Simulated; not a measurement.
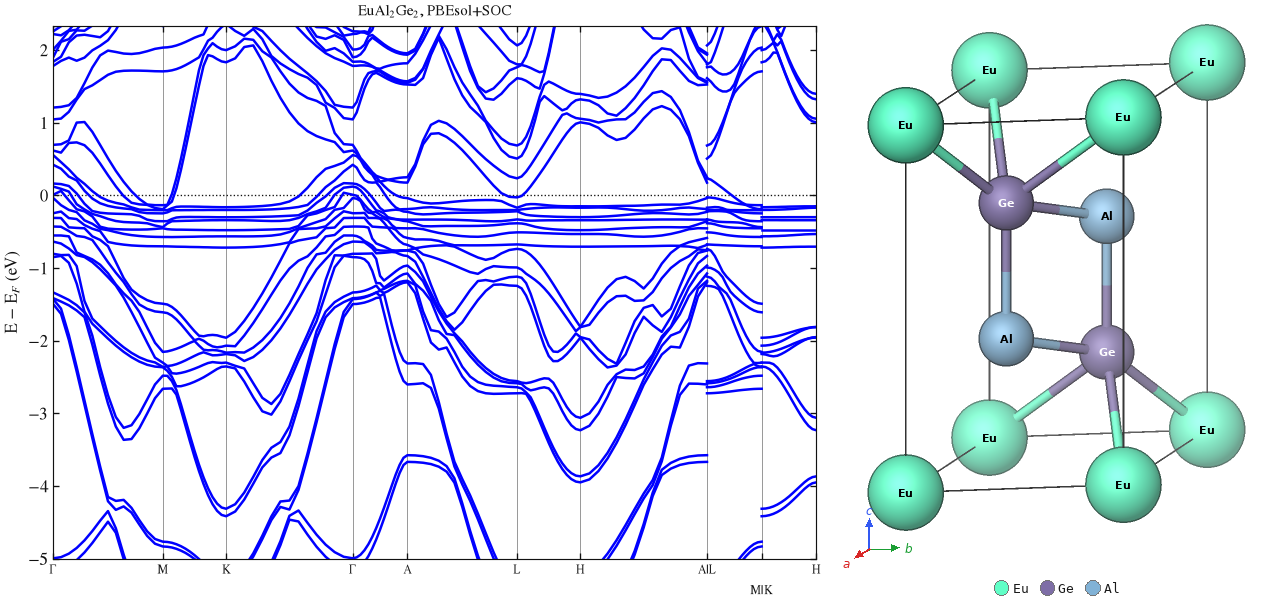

Band structure, beside the structure. Energies are counted from the Fermi level.

System: EuAl2Ge2, space group P-3m1 (No. 164), 5 atoms in the cell.

```
Eu Ge Al
1.0
     4.21400    0.00000    0.00000
    -2.10700    3.64943    0.00000
     0.00000    0.00000    7.32000
Eu Ge Al
1 2 2
Direct
  0.00000 0.00000 0.00000
  0.66667 0.33333 0.73160
  0.33333 0.66667 0.26840
  0.66667 0.33333 0.36170
  0.33333 0.66667 0.63830
```

Computed with an electronic-structure code: PBEsol, built-in PAW, non-collinear spin, ferromagnetic start, spin-orbit coupling, 5×5×3 k mesh, 420 eV cutoff, Fermi-Dirac smearing of 0.05 eV.

> Is there a gap at the Fermi level?

A metal: bands cross the Fermi level along this path.

Without U or exact exchange the open f shell lies at the Fermi level, which spoils levels, moments and volumes. The magnetic state is the one that this start led to; another may lie lower. The run is magnetic, so time reversal doesn't pair the spinor levels. The PAW data sets were made with another functional. The k mesh is thin for a metal, so its Fermi level is uncertain. Bands are joined in order of energy, so crossings between the computed points show as kinks or gaps.

The PBEsol band structure with spin-orbit coupling behind this (5 atoms in its input) took 4.4 min of wall time on 2 threads of Intel Xeon Platinum 8488C (Sapphire Rapids), with a peak memory of 1.3 GiB. The host was shared with other jobs. The program was a development build.
